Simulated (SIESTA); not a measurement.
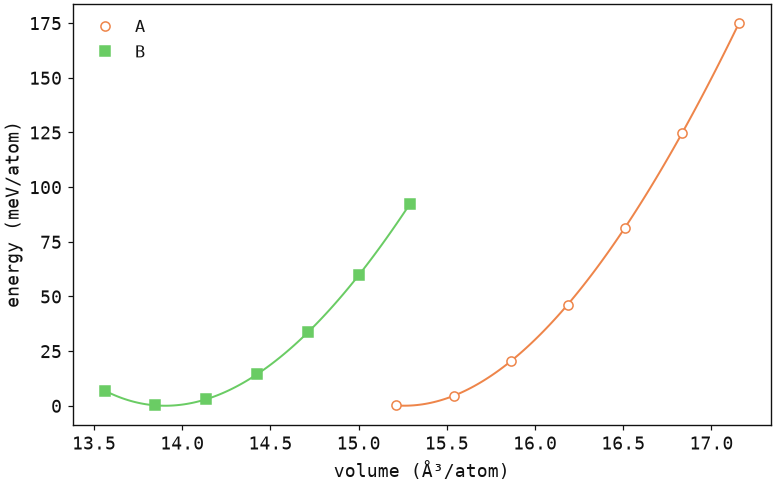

The figure compares two calculations of the energy against volume, each curve from its own zero. The first is for TaRu, space group Pm-3m (No. 221).

The cell holds 2 atoms.

Calculation (SIESTA 5.4.2): DFT in numerical atomic orbitals with pseudopotentials, no spin polarisation; energies at scaled volumes of the given cell, shape and fractions fixed, counted from the fit's minimum, third-order Birch-Murnaghan fit. Level: LDA.

- k mesh: 8×8×8
- occupations: Fermi–Dirac
- smearing width: 0.05 eV
- potentials: PseudoDojo 0.4 standard, converted to PSML, two zetas on semicore shells
- program settings: basis DZP, mesh cutoff 800 Ry

In the second, Ta is replaced by Ti on all its sites, which gives TiRu in the same structure. The second calculation uses k mesh 9×9×9.

### Which of A and B is the second calculation, and what did the change do?

B. The equilibrium volume falls from 15.26 to 13.90 Å³/atom (−8.9 %) and the bulk modulus falls from 293 to 252 GPa (−14 %).

For TaRu, limits of the calculation: the fit and the printed pressures may not fully agree, or the minimum may lie near the end of the range; mulliken charges of long orbitals; short basis over semicore shells.

For TiRu, limits of the calculation: mulliken charges of long orbitals.

V0 and the bulk modulus come from third-order Birch–Murnaghan fits.

Timing: of two timed runs behind this (LDA equation of state; inputs of 2 atoms), the shorter took 11 min of wall time and the longer 12 min, on one thread of Arm Neoverse V1. The hosts were shared with other jobs.
